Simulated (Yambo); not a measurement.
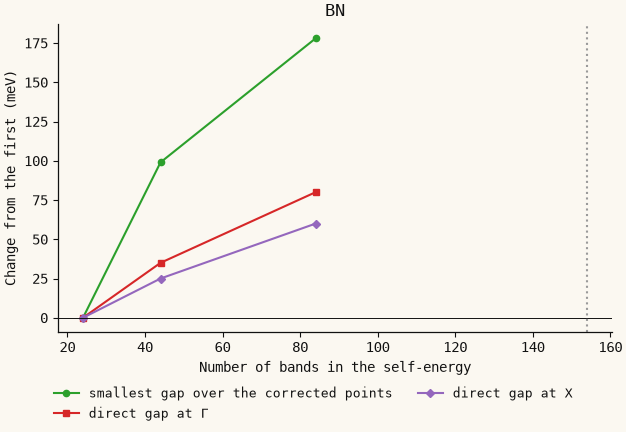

G0W0 gaps of zincblende BN, space group F-43m (No. 216), 2 atoms in the primitive cell (cubic a = 3.626 Å) as the number of bands in the self-energy is raised, all else fixed. Method: LDA, PseudoDojo 0.4.1 SR LDA standard, no spin polarisation, no spin-orbit coupling, 6×6×6 k mesh, 1143 eV cutoff, fixed occupations (Yambo 5.3.0).

| number of bands in the self-energy | smallest gap over the corrected points (eV) | direct gap at Γ (eV) | direct gap at X (eV) |
| --- | --- | --- | --- |
| 24 | 6.048 | 10.834 | 11.408 |
| 44 | 6.147 | 10.869 | 11.433 |
| 84 | 6.226 | 10.914 | 11.468 |

Q: Estimate the values at 154 (dotted line), and the limit.

A: Lines in 1/N (N being the number of bands in the self-energy) through the last three points give 6.252 eV for the smallest gap over the corrected points, 10.921 eV for the direct gap at Γ and 11.473 eV for the direct gap at X. The run gives 6.261, 10.939 and 11.483 eV. The same form through the last three runs, this one included, points to 6.31, 10.97 and 11.50 eV in the limit of this setting.

The k mesh is coarse (spacing up to 0.50 Å⁻¹), so the values aren't converged. The usual form of BN is layered hexagonal. The settings that aren't varied aren't converged either.

Time and hardware: 4 timed runs behind this (inputs of 2 atoms) needed 30 s to 3.1 min of wall time each, on one thread of Intel Xeon 6975P-C (Granite Rapids). The hosts were shared with other jobs, which can slow a run. The ground-state runs before Yambo's aren't counted.
